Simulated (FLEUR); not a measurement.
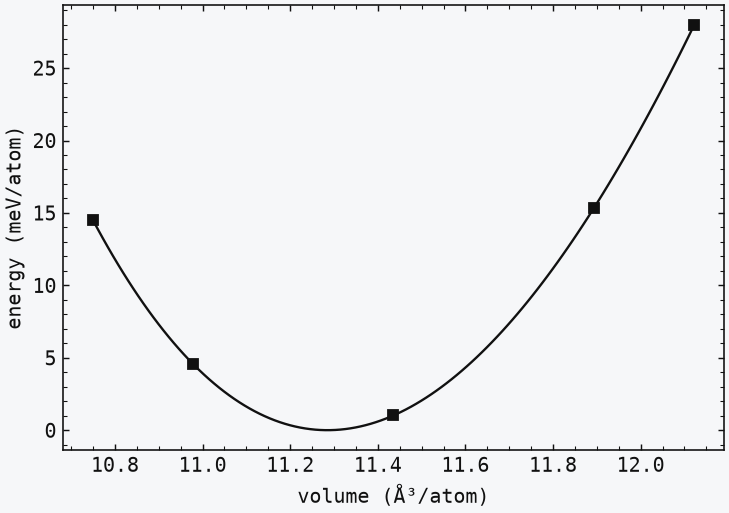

The plot gives the computed energy against volume for Cu, space group P6_3/mmc (No. 194).

Cell as given: a = 2.534 Å, b = 2.534 Å, c = 4.113 Å, α = 90.00°, β = 90.00°, γ = 120.00°; 2 atoms.

How it was computed, with FLEUR MaX-R8.1 (later development tree): all-electron LAPW DFT, no spin polarisation; energies at scaled volumes of the given cell, shape and fractions fixed, counted from the fit's minimum, third-order Birch-Murnaghan fit. Level: SCAN.

- k mesh: 12×12×7
- occupations: Fermi–Dirac
- smearing width: 0.05 eV
- potentials: all electron
- program settings: basis FLAPW, kmax 4.58 1/bohr

Q: Give the fitted equation-of-state parameters.

A: A third-order Birch–Murnaghan fit gives V0 = 11.29 Å³/atom, B0 = 166 GPa and B′ = 4.9.

Limits of the calculation: the atomic fractions, and in a volume scan the shape, are frozen while scaling, which makes layered, chain and framework solids too stiff.

The computed values:

| volume (Å³/atom) | energy (meV/atom) |
| --- | --- |
| 10.75 | 14.50 |
| 10.98 | 4.55 |
| 11.44 | 1.03 |
| 11.89 | 15.33 |
| 12.12 | 27.97 |
